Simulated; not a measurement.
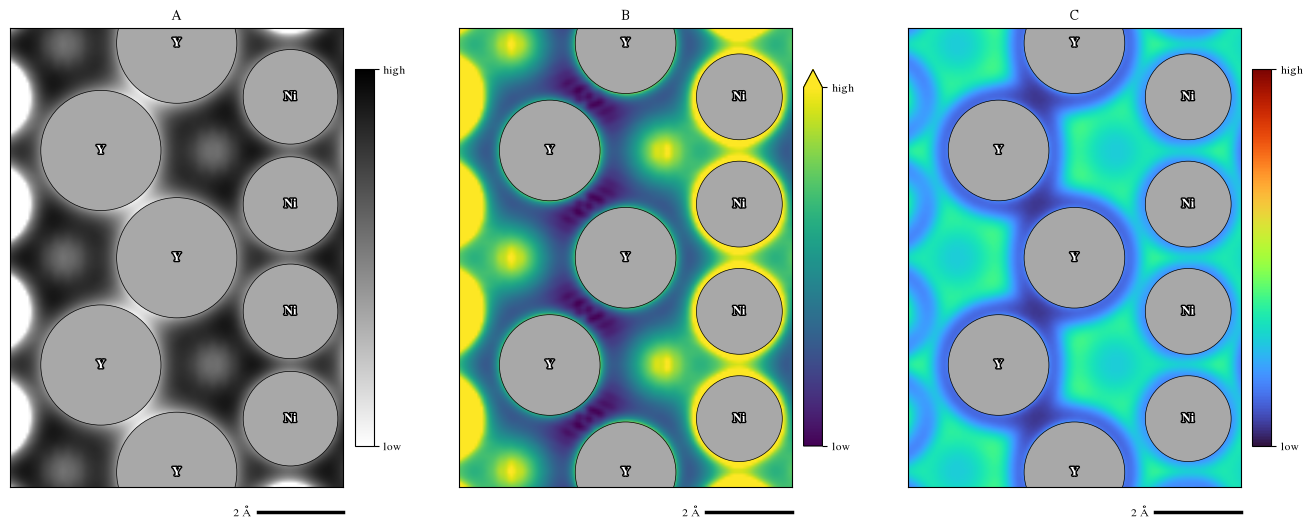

YNi2: 3 fields on the (110) plane of the conventional cell, with unlabelled colour scales. Grey discs cover the atomic cores.

Space group Fd-3m; computed without spin polarisation.

The calculation used an electronic-structure code, DFT PBEsol, scalar-relativistic, plane waves, PAW.

```cif
data_structure
_symmetry_space_group_name_H-M 'P 1'
_symmetry_Int_Tables_number 1
_cell_length_a 7.0680
_cell_length_b 7.0680
_cell_length_c 7.0680
_cell_angle_alpha 90.000
_cell_angle_beta 90.000
_cell_angle_gamma 90.000
_cell_volume 353.10
loop_
_atom_site_label
_atom_site_type_symbol
_atom_site_fract_x
_atom_site_fract_y
_atom_site_fract_z
_atom_site_occupancy
Y1 Y 0.00000 0.00000 0.00000 1
Y2 Y 0.50000 0.50000 0.00000 1
Y3 Y 0.50000 0.00000 0.50000 1
Y4 Y 0.00000 0.50000 0.50000 1
Y5 Y 0.25000 0.25000 0.25000 1
Y6 Y 0.75000 0.75000 0.25000 1
Y7 Y 0.75000 0.25000 0.75000 1
Y8 Y 0.25000 0.75000 0.75000 1
Ni1 Ni 0.62500 0.12500 0.12500 1
Ni2 Ni 0.12500 0.62500 0.12500 1
Ni3 Ni 0.12500 0.12500 0.62500 1
Ni4 Ni 0.62500 0.62500 0.62500 1
Ni5 Ni 0.62500 0.37500 0.37500 1
Ni6 Ni 0.12500 0.87500 0.37500 1
Ni7 Ni 0.12500 0.37500 0.87500 1
Ni8 Ni 0.62500 0.87500 0.87500 1
Ni9 Ni 0.87500 0.37500 0.12500 1
Ni10 Ni 0.37500 0.87500 0.12500 1
Ni11 Ni 0.37500 0.37500 0.62500 1
Ni12 Ni 0.87500 0.87500 0.62500 1
Ni13 Ni 0.87500 0.12500 0.37500 1
Ni14 Ni 0.37500 0.62500 0.37500 1
Ni15 Ni 0.37500 0.12500 0.87500 1
Ni16 Ni 0.87500 0.62500 0.87500 1
```

The panels show electron localisation function, electrostatic potential energy of an electron and valence pseudo-density in some order. Assign them.

Answer. Panel A: electrostatic potential energy of an electron (low next to the atoms, rising into the space between them). Panel B: valence pseudo-density. Panel C: electron localisation function. From the grid: Ni–Ni (2.50 Å): ρ at the midpoint is about 0.33 e/Å³; the ELF is about 0.30 at the midpoint (no shared electron pair shows on this line). Y–Ni (2.93 Å): ρ is about 0.2 e/Å³ halfway; the ELF is about 0.20 at the midpoint (no shared electron pair shows on this line).

Time and hardware: the PBEsol cell relaxation behind this (6 atoms in its input) took 58 s (wall time) on one thread of Arm Neoverse V1, with a peak memory of 0.49 GiB. Command: `dft run input.yaml --threads 1 --pin off --max-ram 2560MiB --backend cpu --events-out ev --progress --plain --runs-dir out`. The host was shared with other jobs. The program was a development build.
